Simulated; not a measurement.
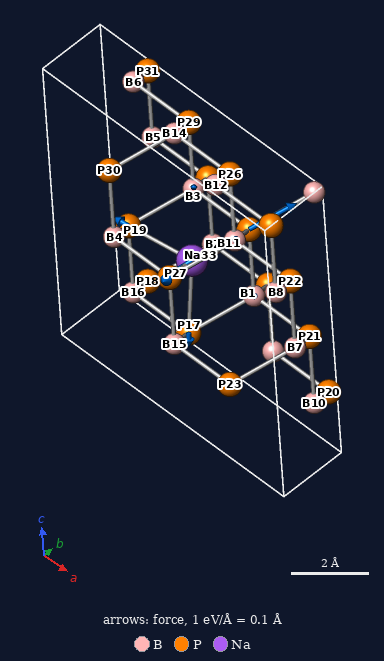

Starting geometry of a defect cell of composition NaB$_{16}$P$_{16}$ (cell charge +1) with the computed forces as blue arrows. Style: ball-and-stick. Shown: the cell of the calculation (origin shifted), slightly off an axis.

Case: Na interstitial, charge +1, atoms relaxed.

Method: DFT PBE, scalar-relativistic, plane waves, PAW.

Input
```yaml
crystal:
  lattice:
    - [-4.5481928018, 4.5481928018, -4.5481928018]
    - [-4.5481928018, -4.5481928018, 4.5481928018]
    - [4.5481928018, 4.5481928018, 4.5481928018]
  atoms:
    - { symbol: B, position: [0.25, 0.25, 0.5] }
    - { symbol: B, position: [0.0, 0.5, 0.5] }
    - { symbol: B, position: [0.0, 0.25, 0.75] }
    - { symbol: B, position: [0.75, 0.75, 0.5] }
    - { symbol: B, position: [0.75, 0.5, 0.75] }
    - { symbol: B, position: [0.75, 0.25, 0.0] }
    - { symbol: B, position: [0.5, 0.0, 0.5] }
    - { symbol: B, position: [0.5, 0.75, 0.75] }
    - { symbol: B, position: [0.5, 0.5, 0.0] }
    - { symbol: B, position: [0.5, 0.25, 0.25] }
    - { symbol: B, position: [0.25, 0.0, 0.75] }
    - { symbol: B, position: [0.25, 0.75, 0.0] }
    - { symbol: B, position: [0.25, 0.5, 0.25] }
    - { symbol: B, position: [0.0, 0.0, 0.0] }
    - { symbol: B, position: [0.0, 0.75, 0.25] }
    - { symbol: B, position: [0.75, 0.0, 0.25] }
    - { symbol: P, position: [0.0, 0.0, 0.25] }
    - { symbol: P, position: [0.75, 0.25, 0.25] }
    - { symbol: P, position: [0.75, 0.0, 0.5] }
    - { symbol: P, position: [0.5, 0.5, 0.25] }
    - { symbol: P, position: [0.5, 0.25, 0.5] }
    - { symbol: P, position: [0.5, 0.0, 0.75] }
    - { symbol: P, position: [0.25, 0.75, 0.25] }
    - { symbol: P, position: [0.25, 0.5, 0.5] }
    - { symbol: P, position: [0.25, 0.25, 0.75] }
    - { symbol: P, position: [0.25, 0.0, 0.0] }
    - { symbol: P, position: [0.0, 0.75, 0.5] }
    - { symbol: P, position: [0.0, 0.5, 0.75] }
    - { symbol: P, position: [0.0, 0.25, 0.0] }
    - { symbol: P, position: [0.75, 0.75, 0.75] }
    - { symbol: P, position: [0.75, 0.5, 0.0] }
    - { symbol: P, position: [0.5, 0.75, 0.0] }
    - { symbol: Na, position: [0.0319961963, 0.0270806926, 0.5370145416] }
total_charge: 1
basis:
  ecutwfc: 420
  xc_grid: 2
kpoints:
  mp_grid: { grid: [2, 2, 2], shift: [0.5, 0.5, 0.5] }
hamiltonian:
  xc: pbe
scf:
  occupations: { method: gaussian, width: 0.02 }
output:
  forces: true
  stress: false
  eigenvalues: true
  write_density: true
  write_potential: true
  elf: true
  volumetric_format: npy
relax:
  adjacent_minimum: "off"
  f_tol: 0.02
  max_steps: 60
```

Run as
```bash
dft run input.yaml --threads 4 --pin off --max-ram 8192MiB --backend cpu --events-out ev --progress --plain --runs-dir out
```

> Is this structure relaxed? If not, where do the atoms go?

It isn't relaxed: the largest force vector, on P25, is 14.46 eV/Å. The final displacements follow the starting forces only in part (cosine between the two patterns 0.80). The atom that moves furthest is Na33 (0.25 Å roughly along [−3 −2 −3]). By element the largest moves are Na 0.25 Å, P 0.21 Å, B 0.12 Å. The cell doesn't change. Near-neighbour distances that change, for instance: P25–Na33 1.718 → 2.167 Å, B11–Na33 2.091 → 2.341 Å, B3–Na33 2.139 → 2.341 Å, B1–Na33 2.187 → 2.341 Å. Among the angles between lasting bonds that change: P25–Na33–P27 118.6° → 109.5°, P17–Na33–P19 100.4° → 109.5°, B15–P27–Na33 75.1° → 66.9°. The energy falls by 3.920 eV per cell of the calculation in 4 geometry steps. The largest force component goes from 8.7 to 0.0011 eV/Å.

Limits of the set-up: the periodic images lie only 7.9 Å apart, so the values are limited by the cell's size; the cell is charged, on a uniform background, and energies carry no finite-size correction.

Run time: a run of the PBE relaxation behind this (33 atoms in its input) took 16 s (wall time) on 4 threads of Intel Xeon Platinum 8559C (Emerald Rapids), with a peak memory of 1.1 GiB. The host was shared, and the program was a development build.
